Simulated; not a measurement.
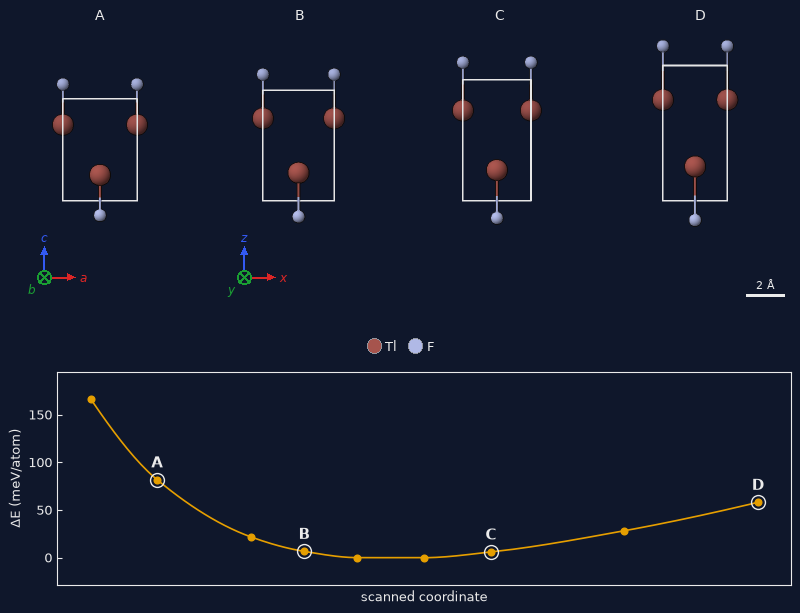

Frames of a one-coordinate scan of solid TlF (P4/nmm). x, y and z are the Cartesian axes of the input. Style: ball-and-stick. Shown: the cell of the calculation, repeated 1 × 2 × 1 with one cell outlined, along the b axis.

Method: DFT LDA, scalar-relativistic, plane waves, PAW. (plane-wave cutoff 420 eV; k-point mesh 8 × 8 × 4; occupations gaussian; smearing width 0.05 eV; no spin polarisation). Energies (free energies at the smearing named) are counted from the cell as listed in its source, which wasn't relaxed.

> Which coordinate changes from frame to frame?

The ratio of the cell's length along z to its lengths across, counted as 1 for the reference, is changed at fixed volume (a c/a path), with the atoms kept at their fractional coordinates. In the frames the relative ratio is 0.85 (A), 0.96 (B), 1.10 (C), 1.30 (D). The lowest computed point lies at the relative ratio 1.05 (0.0 meV/atom). At the ends of the scan the energy is 166.7 meV/atom (0.80) and 58.0 meV/atom (1.30). The unrelaxed reference is under a pressure of −3.9 GPa. The distortion keeps the space group P4/nmm. At the relative ratio 1.30 the cell of the drawing goes a 3.783 → 3.466 Å, b 3.783 → 3.466 Å, c 6.123 → 7.293 Å.

Time and hardware: 9 of the runs behind this (LDA single point; inputs of 4 atoms) needed 3.9 to 5.9 s of wall time each (median 4.4 s), on one thread of Arm Neoverse V2. Launch command: `dft run input.yaml --threads 1 --pin off --max-ram 2560MiB --backend cpu --events-out ev --progress --plain --runs-dir out`. The hosts were shared with other jobs. The program was a development build.
